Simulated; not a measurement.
**Single-point calculation of ZrN**

ZrN (Fm-3m, 8 atoms in the cell), computed with DFT, PBE, plane waves, PAW, spin-polarised.

The structure derives from an entry of the Crystallography Open Database. Some settings of this run were made unusual or wrong on purpose. Figures and captions count atoms from 1; the log counts them from 0 in places.

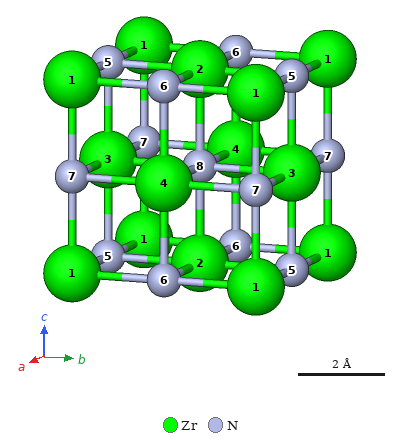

Fig. 1: The structure (ball-and-stick view of the cell of the calculation, seen slightly off an axis; atoms are numbered from 1 in the order of the input).

The input
```yaml
crystal:
  lattice:
    - [4.5946517588, 0.0, 0.0]
    - [0.0, -4.5946517588, 0.0]
    - [0.0, 0.0, -4.5946517588]
  atoms:
    - { symbol: Zr, position: [0.0, 1.0, 1.0] }
    - { symbol: Zr, position: [0.5, 0.5, 1.0] }
    - { symbol: Zr, position: [0.5, 1.0, 0.5] }
    - { symbol: Zr, position: [0.0, 0.5, 0.5] }
    - { symbol: "N", position: [0.5, 0.0, 0.0] }
    - { symbol: "N", position: [0.0, 0.5, 0.0] }
    - { symbol: "N", position: [0.0, 0.0, 0.5] }
    - { symbol: "N", position: [0.5, 0.5, 0.5] }
basis:
  ecutwfc: 420
kpoints:
  mp_grid: { grid: [14, 14, 14] }
hamiltonian:
  xc: pbe
scf:
  occupations: { method: gaussian, width: 0.15 }
  max_iter: 60
output:
  forces: true
  eigenvalues: true
  stress: true
magnetization:
  spin_polarized: true
  initial_magnetization: 40
```

Run on 2 threads of Intel Xeon @ 2.70GHz, 189 GiB of memory available, shared host.

Command:
```bash
dft run input.yaml --threads 2 --pin off --max-ram 5120MiB --backend cpu --events-out ev --progress --plain --runs-dir out
```

Output
```
Warning: where an SCF of this run starts from atoms to list the orders of its open shells, Zr (sites 0, 1, 2, 3, from 0) starts with 2.00 μB on its 4d shell, in the place of the 5.00 μB that the deck gives it: its open shells can hold no more by Hund's first rule. To start from spheres of the given moment, type scf.initial_density.shell_occupations: []
Warning: where an SCF of this run starts from atoms to list the orders of its open shells, N (sites 4, 5, 6, 7, from 0) starts with 3.00 μB on its 2p shell, in the place of the 5.00 μB that the deck gives it: its open shells can hold no more by Hund's first rule. To start from spheres of the given moment, type scf.initial_density.shell_occupations: []
Engine: dft, x86_64-unknown-linux-gnu
Pseudopotentials: kind: paw
Pseudopotential: Zr, paw, valence charge 12, recommended cutoff 420 eV (normal), Zr.paw
Pseudopotential: N, paw, valence charge 5, recommended cutoff 420 eV (normal), N.paw
Functional definition: PBE
  parameter kappa = 0.804
  parameter beta = 0.06672455060314922
  exchange = pbe_x(kappa = kappa, mu = beta*pi^2/3)
  correlation = pbe_c(beta = beta)
Crystal: 8 atoms, lattice volume = 96.997 Å³
Basis set: ecut = 420 eV, 1863 PW (Γ), exchange–correlation on 64×64×64 points (8 copies of the dense FFT grid, shifted against one another)
Bands: 65, of which v1, the nominal top of the filled ones, is band 34 counted from 1 (33 counted from 0)
Symmetry: 192 space group operations
Space group: Fm-3m (ITA 225), of the structure as read, at distance tolerance 4.6e-5 Å
Magnetic group: BNS 225.116 (UNI 1618), of the structure as read, at distance tolerance 4.6e-5 Å
k-points: 120 of 2744
Non-local potential: Zr, projectors of the file, l = 0: 3, l = 1: 2, l = 2: 2, l = 3: 2
Non-local potential: N, projectors of the file, l = 0: 2, l = 1: 2, l = 2: 1
PAW form: soft (Blöchl's): semilocal exchange-correlation on the pseudo side does not see the compensation charge
PAW one-centre angular grid: Zr, 590 points (default); XC on 64 Gauss nodes
PAW one-centre angular grid: N, 110 points (default); XC on 64 Gauss nodes
Initial density: superposition of atomic densities (chi_scale 0.1, normalization cell, long waves kept (reshape's long-wave potential 0.00 eV rms))
Starting moments: Σ|m| = 40 μB on 8 of 8 sites
Initial wavefunctions: pseudopotential atomic-orbital guess
Functional: x = pbe(κ = 0.804, μ = 0.2195149727645171), c = pbe(β = 0.06672455060314922)
SCF iter   1: F=—  HF=-18026.457097 eV  |F-HF|=—  |Δ(HF+E_count)|=         —  Δρ=1.69e-1 (↑1.69e-1 ↓1.57e-1)  dr2=4.53e1  dr2_m=1.67e1  M=40.000 μB ∫|m|=40.000 μB  β_m=0.30  ethr=3.10e-3  ⟨swp⟩=5.9  Hψ=60464  notcnv=0  defer=39
Mixer restart at iter 1: flushing history
preconditioner: auto → Kerker (q_TF=auto, 2.571 Å⁻¹)  [metal: Δε(μ)=0.000 eV  Ē_g=n/a eV  σ=0.150 eV  W_gap=0.00  n_scr=26 (ndim 8)  ℏωp=22.0 eV  f_vac=0.000  D(μ)=18.96/eV (n_scr^D=340)]
spin=Collinear: Kerker preconditioning applied to the charge; magnetization (m = ρ↑ − ρ↓) channel mixes plain (no charge-response kernel on spin).
SCF iter   2: F=—  HF=-18280.071121 eV  |F-HF|=—  |Δ(HF+E_count)|=         —  Δρ=1.98e-1 (↑1.86e-1 ↓1.98e-1)  dr2=1.41e0  dr2_m=3.26e1  M=1.880 μB ∫|m|=1.938 μB  β_m=0.30  ethr=3.10e-3  ⟨swp⟩=2.0  Hψ=28194  notcnv=0  defer=1564
Mixer restart at iter 2: flushing history
SCF iter   3: F=—  HF=-18280.366521 eV  |F-HF|=—  |Δ(HF+E_count)|=   2.95e-1  Δρ=1.43e-1 (↑1.28e-1 ↓1.43e-1)  dr2=1.73e0  dr2_m=1.61e1  M=1.491 μB ∫|m|=1.521 μB  β_m=0.65  ethr=2.07e-3  ⟨swp⟩=2.0  Hψ=20723  notcnv=0  defer=1754
SCF iter   4: F=—  HF=-18285.424357 eV  |F-HF|=—  |Δ(HF+E_count)|=    5.06e0  Δρ=1.39e-2 (↑1.29e-2 ↓1.39e-2)  dr2=7.44e-1  dr2_m=4.02e-2  M=0.159 μB ∫|m|=0.210 μB  β_m=0.82  ethr=2.07e-3  ⟨swp⟩=2.9  Hψ=28248  notcnv=0  defer=2107
SCF iter   5: F=—  HF=-18285.137640 eV  |F-HF|=—  |Δ(HF+E_count)|=   2.87e-1  Δρ=8.84e-3 (↑3.77e-3 ↓8.84e-3)  dr2=6.63e-2  dr2_m=1.55e-2  M=-0.017 μB ∫|m|=0.032 μB  β_m=0.91  ethr=1.09e-3  ⟨swp⟩=2.0  Hψ=25920  notcnv=0  defer=2235
SCF iter   6: F=—  HF=-18285.251956 eV  |F-HF|=—  |Δ(HF+E_count)|=   1.14e-1  Δρ=1.33e-3 (↑9.38e-4 ↓1.33e-3)  dr2=3.25e-3  dr2_m=1.71e-4  M=0.005 μB ∫|m|=0.016 μB  β_m=0.96  ethr=9.75e-5  ⟨swp⟩=2.0  Hψ=25987  notcnv=0  defer=2216
SCF iter   7: F=—  HF=-18285.258670 eV  |F-HF|=—  |Δ(HF+E_count)|=   6.71e-3  Δρ=3.77e-4 (↑3.17e-4 ↓3.77e-4)  dr2=4.55e-4  dr2_m=4.49e-6  M=0.003 μB ∫|m|=0.005 μB  β_m=0.98  ethr=4.78e-6  ⟨swp⟩=2.0  Hψ=19981  notcnv=0  defer=2216
SCF iter   8: F=—  HF=-18285.258912 eV  |F-HF|=—  |Δ(HF+E_count)|=   2.42e-4  Δρ=3.94e-5 (↑3.94e-5 ↓3.80e-5)  dr2=4.40e-6  dr2_m=3.34e-7  M=0.001 μB ∫|m|=0.001 μB  β_m=0.99  ethr=6.70e-7  ⟨swp⟩=2.0  Hψ=19988  notcnv=0  defer=2216
SCF iter   9: F=—  HF=-18285.259100 eV  |F-HF|=—  |Δ(HF+E_count)|=   1.88e-4  Δρ=1.20e-5 (↑1.20e-5 ↓1.04e-5)  dr2=4.48e-7  dr2_m=2.31e-9  M=0.000 μB ∫|m|=0.000 μB  β_m=0.99  ethr=6.47e-9  ⟨swp⟩=2.0  Hψ=23831  notcnv=0  defer=2216
SCF iter  10: F=—  HF=-18285.259101 eV  |F-HF|=—  |Δ(HF+E_count)|=   1.79e-7  Δρ=1.58e-6 (↑1.58e-6 ↓1.33e-6)  dr2=4.27e-9  dr2_m=5.92e-10  M=-0.000 μB ∫|m|=0.000 μB  β_m=1.00  ethr=6.59e-10  ⟨swp⟩=2.0  Hψ=19328  notcnv=0  defer=2216
SCF iter  11: F=-18285.259101 eV  HF=-18285.259101 eV  |F-HF|=7.93e-10  |Δ(HF+E_count)|=   3.37e-9  Δρ=5.36e-7 (↑5.36e-7 ↓5.30e-7)  dr2=1.08e-9  dr2_m=3.32e-11  M=-0.000 μB ∫|m|=0.000 μB  ethr=6.27e-12  ⟨swp⟩=7.2  Hψ=58986  notcnv=0
SCF 1 converged in 11 iterations: F = -18285.259101 eV  dr2 = 1.08e-9
  greatest PAW one-centre occupation: 0.995 electrons in one spin orbital (limit 2), on the Zr atom at site 3 (counted from 0), in its partial waves of l = 0
```

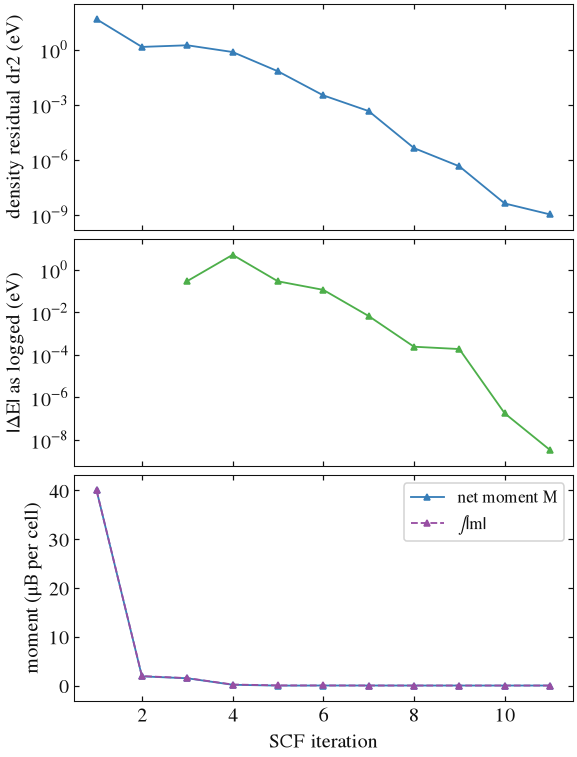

Fig. 2: Convergence of the self-consistent field: density residual dr2, size of the energy change and magnetic moment against the SCF iteration. The residual falls almost steadily, with no more than small rises. The net moment goes from 40.0 to 0.0 μB per cell, and ∫|m| falls to zero.

```
WARN: the starting moments were not kept: the SCF closed with an absolute magnetisation of 1.4e-5 μB, where they sum to 40 μB in size (8 sites). That is at most 0.1 of that sum. Measured as dr2_m measures the in/out step, that magnetisation stands 7.2e-12 eV from none, at or under the dr2_threshold of 1.0e-7 eV: it is no larger than a step whose dr2_m would equal this threshold. The system may hold no moment; this SCF shows only that its start led to no more than that. To try another start: raise the starting moments (crystal.atoms[].spin, magnetization.per_species, magnetization.initial_magnetization, or on a non-collinear deck that types none of these the spinor_matrix: blocks that start its atoms; where the total moment is fixed, keep their sum and leave initial_magnetization as it is; typed ones take the place of any that the run laid by itself, positive ones on a crystal's lanthanoids without a Hubbard term where scf.initial_density.shell_occupations: [] is typed) or, if the notice of its spin-set hold's release reads "site moments contracting" or "site moments show no strong build", lengthen the hold (scf.mixing.spin_hold: { on: { confirm: 4 } }). Each may lead to a state that holds a moment. A second SCF, from the converged charge density, with the starting moments and any scf.initial_density.shell_occupations laid on it anew, would have followed, and was not run: the deck does not ask for one (magnetization.retry_lost_moments is false, the default). To let it run, set magnetization.retry_lost_moments: true and run the deck again, where that key's refused combinations let it; where memory then withholds it, that run's warning says so.
SCF converged after 11 iterations
Magnetization: -0.0000 μB (34.0000 up, 34.0000 down)
Absolute magnetization: 0.0000 μB (∫|ρ↑−ρ↓|, with the PAW one-centre terms)
Spin contamination: 0.0000 ħ² per cell (⟨S²⟩ above its minimum at these occupations)
Per-site moments (μB) at R_I (Å): [(-9.72639739491958e-7, 0.9476469252525002), (-9.72639739491958e-7, 0.9476469252525002), (-9.72639739491958e-7, 0.9476469252525002), (-9.72639739491958e-7, 0.9476469252525002), (2.4400850672538155e-7, 0.9476469252525002), (2.4400850672538155e-7, 0.9476469252525002), (2.4400850672538155e-7, 0.9476469252525002), (2.4400850672538155e-7, 0.9476469252525002)]
Free energy (F): -18285.259101 eV
Harris-Foulkes:  -18285.259101 eV  (|F-HF|=7.93e-10)
Internal energy: -18285.229568 eV  (E = F + TS)
E sigma→0 (E₀):  -18285.244334 eV
Entropy (-TS):   -0.029533 eV (-3.692 meV/atom)
Fermi energy:    17.563628 eV
--- Per-component energies (eV) ---
  E_band       = -111.826185
  E_kinetic    = 1868.623059
  E_local      = -2506.039481  (includes V_loc(G=0)·N_el)
  E_nonlocal   = 492.568576
  E_hartree    = 754.265997
  E_xc         = -896.675230
  E_vxc        = -1082.453632  (∫ρ·V_xc dr)
  E_paw        = -12321.609051  (= ΣΔE_a)
  E_vpaw       = -393.057243  (= ΣTr[D̂ρ^β])
  E_aug_tail   = 0.000472  (compensation charges beyond the density's cutoff)
  E_ewald      = -5676.363910
  E_smearing   = -0.029533  (= −TS)
  E_closure    = 0.000000  (closes the sum)
  Σ components = -18285.259101   (vs F -18285.259101, Δ=0.00e0)
--- Forces (eV/Å), atoms counted from 1 ---
  atom   1  Zr     0.00000000     0.00000000     0.00000000
  atom   2  Zr     0.00000000     0.00000000    -0.00000000
  atom   3  Zr     0.00000000     0.00000000    -0.00000000
  atom   4  Zr     0.00000000     0.00000000    -0.00000000
  atom   5  N      0.00000000     0.00000000     0.00000000
  atom   6  N      0.00000000     0.00000000     0.00000000
  atom   7  N      0.00000000     0.00000000     0.00000000
  atom   8  N      0.00000000    -0.00000000     0.00000000
  max |Σ_I F_I| component: 2.28e-28 eV/Å
--- Stress (GPa, compression-positive) ---
        0.013712      -0.000000      -0.000000
       -0.000000       0.013712       0.000000
       -0.000000      -0.000000       0.013712
  P = ⅓ Tr σ = 0.0137 GPa (0.137 kbar)
--- Band table (eV; the first three rows and the last of 240) ---
  k-point 0 ↑: bands = ["-32.0415", "-31.8598", "-31.8598", "-31.8598", "-10.5732", "-10.5732", "-10.5732", "-10.0188", "-10.0188", "-10.0188", "-10.0188", "-10.0188", "-10.0188", "-9.6700", "-9.6700", "-9.6700", "1.3092", "1.8482", "1.8482", "1.8482", "12.9943", "12.9943", "12.9943", "14.1102", "14.1102", "14.1102", "14.4045", "14.4045", "14.4045", "14.4045", "14.4045", "14.4045", "14.9157", "14.9157", "14.9157", "17.1660", "17.1660", "17.1660", "19.1317", "19.1317", "20.3762", "20.9019", "20.9019", "20.9019", "22.0468", "22.0468", "22.0468", "22.0468", "22.0468", "22.0468", "22.4412", "22.4412", "22.4412", "26.5538", "26.5538", "26.5538", "26.7141", "27.3126", "27.3126", "27.3126", "33.2762", "33.2762", "33.2762", "33.2762", "33.2762"]
  k-point 1 ↑: bands = ["-32.0392", "-31.8621", "-31.8598", "-31.8598", "-10.5666", "-10.5666", "-10.5652", "-10.0261", "-10.0261", "-10.0219", "-10.0219", "-10.0145", "-10.0145", "-9.6855", "-9.6745", "-9.6745", "1.3435", "1.8693", "1.8749", "1.8749", "12.9092", "12.9848", "12.9848", "13.8437", "13.8437", "14.1370", "14.2636", "14.2636", "14.3921", "14.3921", "14.6656", "14.7377", "14.7377", "14.8576", "14.8576", "17.1051", "17.2814", "17.2814", "19.1500", "19.3510", "20.4937", "20.8743", "21.0262", "21.0262", "21.9476", "21.9476", "22.0249", "22.0249", "22.0473", "22.0473", "22.4290", "22.4769", "22.4769", "26.4278", "26.6295", "26.6295", "26.8287", "27.3400", "27.3400", "27.6112", "33.1059", "33.1059", "33.2165", "33.2165", "33.2965"]
  k-point 2 ↑: bands = ["-32.0325", "-31.8689", "-31.8597", "-31.8597", "-10.5469", "-10.5469", "-10.5411", "-10.0475", "-10.0475", "-10.0305", "-10.0305", "-10.0019", "-10.0019", "-9.7304", "-9.6876", "-9.6876", "1.4421", "1.9285", "1.9508", "1.9508", "12.6775", "12.9583", "12.9583", "13.5337", "13.5337", "13.8947", "13.8947", "14.0793", "14.2169", "14.3577", "14.3577", "14.7195", "14.7195", "15.2455", "15.2455", "16.9324", "17.5930", "17.5930", "19.2044", "19.7481", "20.7940", "20.9443", "21.3250", "21.3250", "21.6622", "21.6622", "21.9519", "21.9519", "22.0487", "22.0487", "22.3683", "22.5917", "22.5917", "26.3029", "26.8478", "26.8478", "27.1676", "27.4361", "27.4361", "28.2496", "32.6698", "32.6698", "33.0767", "33.0767", "33.3441"]
  k-point 119 ↓: bands = ["-31.9038", "-31.9038", "-31.9038", "-31.9038", "-10.8036", "-10.8036", "-10.8036", "-10.8036", "-9.7617", "-9.7617", "-9.7617", "-9.7617", "-9.7617", "-9.7617", "-9.7617", "-9.7617", "3.4850", "3.4850", "3.4850", "3.4850", "9.9334", "9.9334", "9.9334", "9.9334", "11.9018", "11.9018", "11.9018", "11.9018", "11.9018", "11.9018", "11.9018", "11.9018", "20.5508", "20.5508", "20.5508", "20.5508", "20.6133", "20.6133", "20.6133", "20.6133", "20.6133", "20.6133", "20.6133", "20.6133", "22.2843", "22.2843", "22.2843", "22.2843", "25.2031", "25.2031", "25.2031", "25.2031", "25.2031", "25.2031", "25.2031", "25.2031", "29.7797", "29.7797", "29.7797", "29.7797", "29.7797", "29.7797", "29.7797", "29.7797", "30.3009"]
```

Outcome

- outcome: converged
- space group (tolerance 0.01 Å): Fm-3m (225)
- electrons treated: 68
- free energy: −18285.2591 eV
- Fermi energy: 17.564 eV
- gap on the k-point mesh: none (metallic)
- net moment of the cell: 0.00 μB
- integrated absolute moment: 0.00 μB
- pressure: 0.01 GPa
- largest force (length of the vector): under 0.001 eV/Å
- wall time: 53 s (CPU time 1.7 min)
- peak memory: 1.2 GiB

Notes

The input was spoiled on purpose: an impossible spin (`magnetization`). It did no harm here: the run converged to the energy of the sound run within 1 meV per atom. The program warns: some starting moments were not kept.
